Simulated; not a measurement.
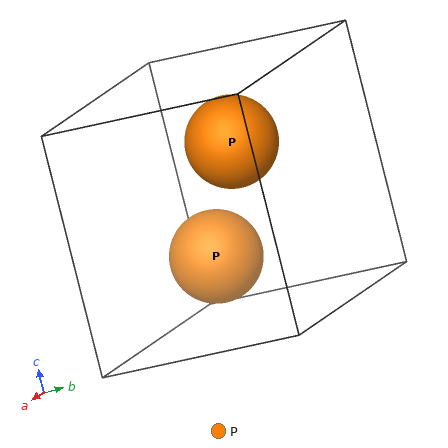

System: P, space group R-3m (No. 166). The picture shows the cell.

Starting cell:
```yaml
crystal:
  lattice:
    - [1.72573, 0.99635, 3.12968]
    - [-1.72573, 0.99635, 3.12968]
    - [0.00000, -1.99270, 3.12968]
  atoms:
    - { symbol: P, position: [0.22708, 0.22708, 0.22708] }
    - { symbol: P, position: [0.77292, 0.77292, 0.77292] }
```

Computed with an electronic-structure code: deformation of a crystal at fixed volume, lengths along the axis scaled against those across it, fractional coordinates fixed, by plane-wave density functional theory with PAW datasets, free energies less that of the undisturbed cell, pressure positive in compression; scalar-relativistic. Level: PBEsol, no spin polarisation.

```
       setting                              value
   wave cutoff                             650 eV
        k mesh                           18×18×18
   occupations                           Gaussian
smearing width                            0.15 eV
       k shift             (0, 0, 0) (mesh steps)
         start                           as given
          path                              axial
axis direction  (0, 0, 1) (Cartesian unit vector)
```

What does the calculation give for the energy change and pressure against relative axial ratio? The relative axial ratio takes the values 0.80, 0.85, 0.92, 0.96, 1.00, 1.05, 1.10, 1.20, 1.30.

The energy change is 131 meV/atom at relative axial ratio 0.80 and 139 meV/atom at 1.30; the lowest computed point is at relative axial ratio 1.00 (0 meV/atom). The pressure rises from −7.075 GPa at relative axial ratio 0.80 to 2.268 GPa at 1.30, and changes sign near 1.08.

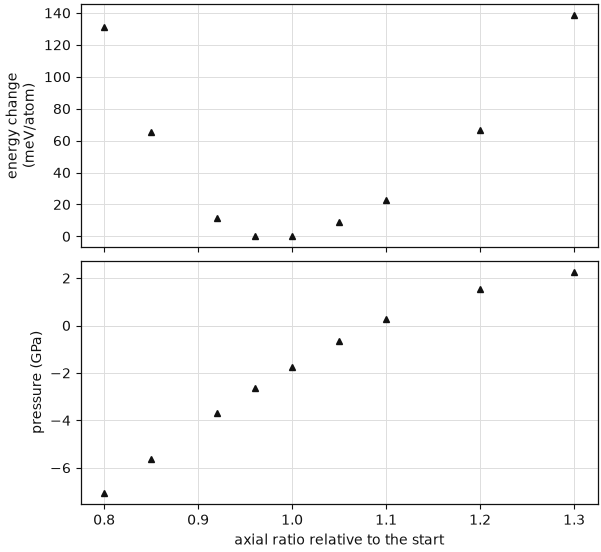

Keep in mind: reference crystal is not relaxed; the atomic fractions, and in a volume scan the shape, are frozen while scaling, which makes layered, chain and framework solids too stiff.

Cost: 9 of the runs behind this (PBEsol single point; inputs of 2 atoms) took 15 to 23 s of wall time each (median 19 s), on one thread of Intel Xeon at 2.7 GHz. Launch command: `dft run input.yaml --threads 1 --pin off --max-ram 2560MiB --backend cpu --events-out ev --progress --plain --runs-dir out`. The hosts were shared, and the program was a development build.
